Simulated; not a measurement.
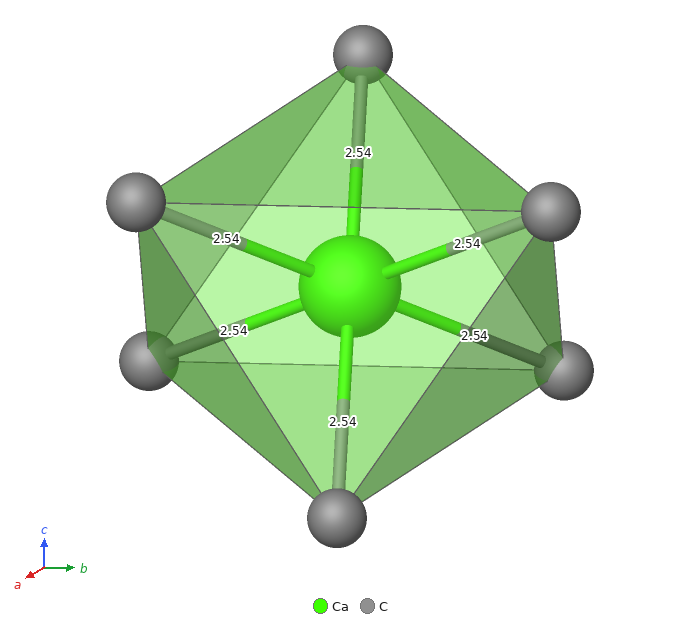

The CaC6 unit about Ca in CaC2. Source: the geometry relaxed with DFT LDA, scalar-relativistic, plane waves, PAW.

CaC2, space group R-3m:H (No. 166), a = 3.770 Å, b = 3.770 Å, c = 11.558 Å, α = 90.00°, β = 90.00°, γ = 120.00°

```csv
site,Wyckoff,x,y,z
Ca,3a,0.0000,0.0000,0.0000
C,6c,0.6667,0.3333,0.8872
```

**Compute the usual distortion measures of this polyhedron.**

It is closest to the octahedron.

| measure | value |
| --- | --- |
| mean bond length | 2.537 Å |
| bond-length distortion index (Baur) | 0.000 |
| effective coordination number (Hoppe) | 6.00 |
| shape measure against the octahedron | 0.57 |
| shape measure against the trigonal prism | 16.49 |
| centre off the ligands' centroid by | 0.00 Å |
| polyhedral volume | 21.40 Å³ |
| quadratic elongation | 1.012 |
| bond-angle variance | 38.9 deg² |

Run time: a run of the LDA cell relaxation behind this (3 atoms in its input) took 8.3 s on one thread (processor not recorded). The program was a development build.
